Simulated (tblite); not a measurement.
System: VAu₄, space group I4/m (No. 87).

Structure:
```cif
data_structure
_symmetry_space_group_name_H-M 'P 1'
_symmetry_Int_Tables_number 1
_cell_length_a 5.0127
_cell_length_b 5.0127
_cell_length_c 5.0127
_cell_angle_alpha 99.299
_cell_angle_beta 99.299
_cell_angle_gamma 132.595
_cell_volume 84.90
loop_
_atom_site_label
_atom_site_type_symbol
_atom_site_fract_x
_atom_site_fract_y
_atom_site_fract_z
_atom_site_occupancy
Au1 Au 0.20474 0.60342 0.80816 1
Au2 Au 0.79526 0.39658 0.19184 1
Au3 Au 0.60342 0.79526 0.39867 1
Au4 Au 0.39658 0.20474 0.60133 1
V1 V 0.00000 0.00000 0.00000 1
```

Calculation (tblite 0.8.0): tight-binding or semiempirical theory, collinear spins; energies at scaled volumes of the given cell, shape and fractions fixed, counted from the fit's minimum, third-order Birch-Murnaghan fit. Level: GFN1-xTB, collinear spin, no spin-orbit coupling.

k mesh 1×1×1; occupations Fermi–Dirac; smearing width 0.05 eV; potentials the method's own minimal valence basis; fixed cell moment 2 μB; program settings supercell 2,2,2.

Describe the result: the energy against volume. The volume takes the values 15.96, 16.30, 16.64, 16.98, 17.32, 17.66, 18.00 Å³/atom.

A third-order Birch–Murnaghan fit gives V0 = 16.98 Å³/atom, B0 = 135 GPa and B′ = 4.7. The energy is 28.96 meV/atom at volume 15.96 Å³/atom and 23.17 meV/atom at 18.00 Å³/atom; the lowest computed point is at volume 16.98 Å³/atom (−0.02 meV/atom), in a single well.

```json
{"volume (Å³/atom)": "15.96", "energy (meV/atom)": "28.96"}
{"volume (Å³/atom)": "16.30", "energy (meV/atom)": "12.36"}
{"volume (Å³/atom)": "16.64", "energy (meV/atom)": "2.95"}
{"volume (Å³/atom)": "16.98", "energy (meV/atom)": "-0.02"}
{"volume (Å³/atom)": "17.32", "energy (meV/atom)": "2.79"}
{"volume (Å³/atom)": "17.66", "energy (meV/atom)": "10.72"}
{"volume (Å³/atom)": "18.00", "energy (meV/atom)": "23.17"}
```

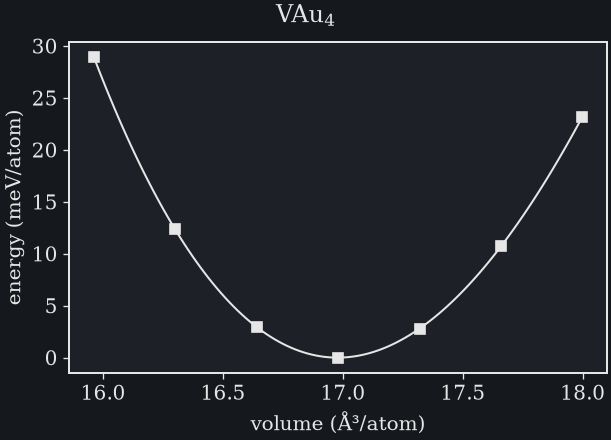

Caveats: gamma point supercell; settings unsound, not the property of this crystal; spin-orbit coupling left out, heavy elements; shape and atomic fractions are frozen while scaling, which makes layered, chain and framework solids too stiff.

Cost: 8 timed runs behind this needed 6.4 to 64 s of wall time each (median 7.6 s), on one thread of Intel Xeon 6975P-C (Granite Rapids). The hosts were shared, so the times are rough.
